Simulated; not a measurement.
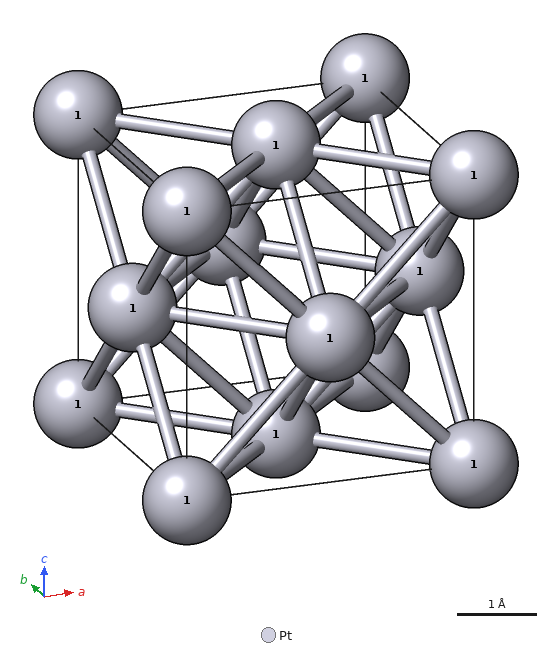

Reference structure: a symmetric starting cell of Pt. A ball-and-stick model of the conventional cell (4 times the calculation's cell), seen from a free direction. Lengths and directions refer to the drawn axes.

The calculation used DFT PBE, scalar-relativistic, plane waves, PAW. Settings: plane-wave cutoff 420 eV; k-point mesh 18 × 18 × 18; occupations gaussian; smearing width 0.1 eV; no spin polarisation.

Change: All lengths are scaled by −1.8 % (volume −5.2 %), the atoms keeping their fractional coordinates. No relaxation follows. The starting cell wasn't computed here and needn't be at equilibrium, so the pressure needn't be due to the change alone.

Question: What does the calculation give for the changed structure?

Answer: The pressure is 30.5 GPa (not all of it need come from the change, since the unchanged cell can be under pressure at this level too). All forces vanish by symmetry. Near-neighbour distances before and after: Pt–Pt 2.769 → 2.720 Å. The space group stays Fm-3m (No. 225).

Drawn alike, the variant:

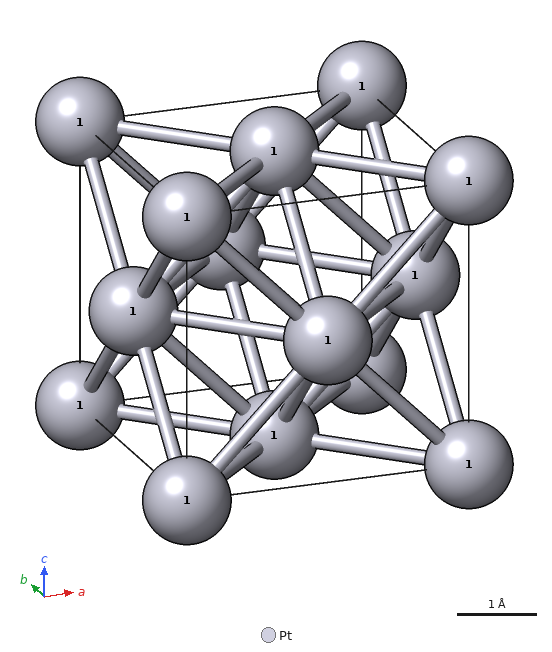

Run time: the PBE single point behind this needed 6.2 s on one thread (processor not recorded). The command was `dft run input.yaml --threads 1 --pin off --max-ram 1331MiB --backend cpu --events-out ev --progress --plain --runs-dir out`. The program was a development build.
